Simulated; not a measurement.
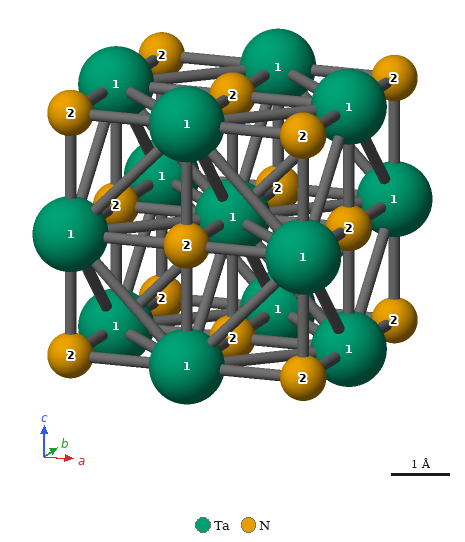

Figure 1. The structure (ball-and-stick view of the cell 4 times as large as that of the calculation, set on its symmetry axes, seen slightly off an axis; atoms are numbered from 1 in the order of the input). An atom can appear more than once, as a periodic image. Near neighbours in the periodic cell (some may lie outside the picture): Ta has 6 N at 2.18 Å and 12 Ta at 3.08 Å; N has 6 Ta at 2.18 Å.

**TaN: single-point calculation**

TaN (Fm-3m, 2 atoms in the cell), computed with DFT PBE, scalar-relativistic, plane waves, PAW, no spin polarisation.

The structure derives from an entry of the Crystallography Open Database. Figures and captions count atoms from 1; the log counts them from 0 in places.

**What the program printed**
```
Engine: dft, aarch64-unknown-linux-gnu
Pseudopotentials: kind: paw
Pseudopotential: Ta, paw, valence charge 13, recommended cutoff 420 eV (normal), Ta.paw
Pseudopotential: N, paw, valence charge 5, recommended cutoff 420 eV (normal), N.paw
Functional definition: PBE
  parameter kappa = 0.804
  parameter beta = 0.06672455060314922
  exchange = pbe_x(kappa = kappa, mu = beta*pi^2/3)
  correlation = pbe_c(beta = beta)
Crystal: 2 atoms, lattice volume = 20.692 Å³
Basis set: ecut = 420 eV, 411 PW (Γ), exchange–correlation on 48×48×48 points (8 copies of the dense FFT grid, shifted against one another)
Bands: 13, of which v1, the nominal top of the filled ones, is band 9 counted from 1 (8 counted from 0)
Symmetry: 48 space group operations
Space group: Fm-3m (ITA 225), of the structure as read, at distance tolerance 2.7e-5 Å
k-points: 29 of 512
Non-local potential: Ta, projectors of the file, l = 0: 3, l = 1: 2, l = 2: 2, l = 3: 1
Non-local potential: N, projectors of the file, l = 0: 2, l = 1: 2, l = 2: 1
PAW form: soft (Blöchl's): semilocal exchange-correlation on the pseudo side does not see the compensation charge
PAW one-centre angular grid: Ta, 590 points (default); XC on 64 Gauss nodes
PAW one-centre angular grid: N, 110 points (default); XC on 64 Gauss nodes
Initial density: superposition of atomic densities (neutral atoms: chi_scale 0, normalization atom), corrected by the library's trained network
Initial wavefunctions: pseudopotential atomic-orbital guess
Functional: x = pbe(κ = 0.804, μ = 0.2195149727645171), c = pbe(β = 0.06672455060314922)
SCF iter   1: F=—  HF=-10317.856074 eV  |F-HF|=—  |Δ(HF+E_count)|=         —  Δρ=2.17e-3  dr2=7.74e-4  ethr=1.77e-3  ⟨swp⟩=5.7  Hψ=4515  notcnv=0  defer=12
automatic band count: the SCF goes on with 17 bands, as 13 were too few: the levels above may hold too much charge
preconditioner: auto → none  [insulator: Δε(μ)=0.107 eV  Ē_g=15.887 eV  σ=0.100 eV  W_gap=0.53  n_scr=8 (ndim 8)  ℏωp=25.8 eV  f_vac=0.000  D(μ)=0.62/eV (n_scr^D=0)  ε∞_Penn≈3.6]
SCF iter   2: F=—  HF=-10317.855788 eV  |F-HF|=—  |Δ(HF+E_count)|=   2.86e-4  Δρ=9.98e-4  dr2=1.32e-4  ethr=4.30e-6  ⟨swp⟩=1.9  Hψ=802  notcnv=0  defer=12
SCF iter   3: F=—  HF=-10317.855878 eV  |F-HF|=—  |Δ(HF+E_count)|=   9.05e-5  Δρ=1.35e-4  dr2=1.56e-6  ethr=7.32e-7  ⟨swp⟩=2.6  Hψ=617  notcnv=0  defer=12
SCF iter   4: F=—  HF=-10317.855878 eV  |F-HF|=—  |Δ(HF+E_count)|=   5.61e-7  Δρ=1.52e-5  dr2=3.98e-8  ethr=8.68e-9  ⟨swp⟩=2.2  Hψ=662  notcnv=0  defer=12
iter 5 did not close the SCF: its close was put off for the readings that it lacked (scf_convergence_deferred on its scf_iter line)
SCF iter   5: F=-10317.855878 eV  HF=-10317.855878 eV  |F-HF|=4.73e-11  |Δ(HF+E_count)|=   6.06e-9  Δρ=3.24e-6  dr2=7.43e-10  ethr=2.21e-10  ⟨swp⟩=2.8  Hψ=672  notcnv=0  defer=12
SCF iter   6: F=-10317.855878 eV  HF=-10317.855878 eV  |F-HF|=1.27e-11  |Δ(HF+E_count)|=  2.07e-10  Δρ=6.50e-7  dr2=4.38e-11  ethr=4.13e-12  ⟨swp⟩=4.3  Hψ=1849  notcnv=0
SCF 1 converged in 6 iterations: F = -10317.855878 eV  dr2 = 4.38e-11
  greatest PAW one-centre occupation: 0.999 electrons in one spin orbital (limit 2), on the Ta atom at site 0 (counted from 0), in its partial waves of l = 0
SCF converged after 6 iterations
Free energy (F): -10317.855878 eV
Harris-Foulkes:  -10317.855878 eV  (|F-HF|=1.27e-11)
Internal energy: -10317.852841 eV  (E = F + TS)
E sigma→0 (E₀):  -10317.854360 eV
Entropy (-TS):   -0.003037 eV (-1.518 meV/atom)
Fermi energy:    22.411189 eV
--- Per-component energies (eV) ---
  E_band       = -33.510646
  E_kinetic    = 503.654613
  E_local      = -564.872680  (includes V_loc(G=0)·N_el)
  E_nonlocal   = 60.445169
  E_hartree    = 192.060248
  E_xc         = -280.882713
  E_vxc        = -283.654636  (∫ρ·V_xc dr)
  E_paw        = -8524.737175  (= ΣΔE_a)
  E_vpaw       = -133.203846  (= ΣTr[D̂ρ^β])
  E_aug_tail   = 0.000245  (compensation charges beyond the density's cutoff)
  E_ewald      = -1703.520548
  E_smearing   = -0.003037  (= −TS)
  E_closure    = 0.000000  (closes the sum)
  Σ components = -10317.855878   (vs F -10317.855878, Δ=0.00e0)
--- Forces (eV/Å), atoms counted from 1 ---
  atom   1  Ta     0.00000000    -0.00000000     0.00000000
  atom   2  N     -0.00000000     0.00000000    -0.00000000
  max |Σ_I F_I| component: 2.41e-29 eV/Å
--- Stress (GPa, compression-positive) ---
       14.743211      -0.000000       0.000000
        0.000000      14.743211       0.000000
        0.000000       0.000000      14.743211
  P = ⅓ Tr σ = 14.7432 GPa (147.432 kbar)
--- Band table (eV; the first three rows and the last of 29) ---
  k-point 0: bands = ["-47.0600", "-13.3023", "-13.3023", "-13.3023", "3.2841", "18.4478", "18.4478", "18.4478", "20.1811", "20.1811", "20.1811", "22.4461", "22.4461", "24.0906", "31.5273", "46.9516", "46.9516"]
  k-point 1: bands = ["-47.0505", "-13.4519", "-13.3156", "-13.3156", "3.6703", "16.8787", "17.3698", "17.3698", "20.7251", "20.7251", "20.7666", "23.8320", "23.8320", "25.1196", "32.6712", "43.1230", "44.5083"]
  k-point 2: bands = ["-47.0277", "-13.7971", "-13.3473", "-13.3473", "4.6663", "14.5437", "15.8992", "15.8992", "21.5693", "21.9583", "21.9583", "26.4183", "26.4183", "26.9334", "34.7529", "39.8824", "40.2753"]
  k-point 28: bands = ["-46.9739", "-13.8656", "-13.8656", "-13.6461", "5.2363", "14.7280", "15.4569", "15.4569", "22.1594", "22.1594", "26.0925", "26.6676", "27.1149", "32.6514", "34.5418", "34.5418", "37.9513"]
```

The run was set up as follows.

**Input file**
```yaml
crystal:
  lattice:
    - [0.0, 2.179, 2.179]
    - [2.179, 0.0, 2.179]
    - [2.179, 2.179, 0.0]
  atoms:
    - { symbol: Ta, position: [0.5, 0.5, 0.5] }
    - { symbol: "N", position: [0.0, 0.0, 0.0] }
basis:
  ecutwfc: 420
kpoints:
  mp_grid: { grid: [8, 8, 8] }
hamiltonian:
  xc: pbe
scf:
  occupations: { method: gaussian, width: 0.1 }
output:
  forces: true
  stress: true
  eigenvalues: true
```

Launch command:
```bash
dft run input.yaml --threads 4 --pin off --max-ram 10240MiB --backend cpu --events-out ev --progress --plain --runs-dir out
```

**Results in brief**

```json
{"quantity": "outcome", "value": "converged"}
{"quantity": "space group (tolerance 0.01 Å)", "value": "Fm-3m (225)"}
{"quantity": "electrons treated", "value": "18"}
{"quantity": "free energy", "value": "−10317.8559 eV"}
{"quantity": "Fermi energy", "value": "22.411 eV"}
{"quantity": "gap on the k-point mesh", "value": "none (metallic)"}
{"quantity": "pressure", "value": "14.74 GPa"}
{"quantity": "largest force (length of the vector)", "value": "under 0.001 eV/Å"}
{"quantity": "hardware", "value": "4 threads of Arm Neoverse V2, 24 GiB of memory available, shared host"}
{"quantity": "peak memory", "value": "0.27 GiB"}
```

Spin–orbit coupling is left out, which matters for Ta. The cell is under a pressure of 14.7 GPa at this level, so it is not at its volume of zero pressure.
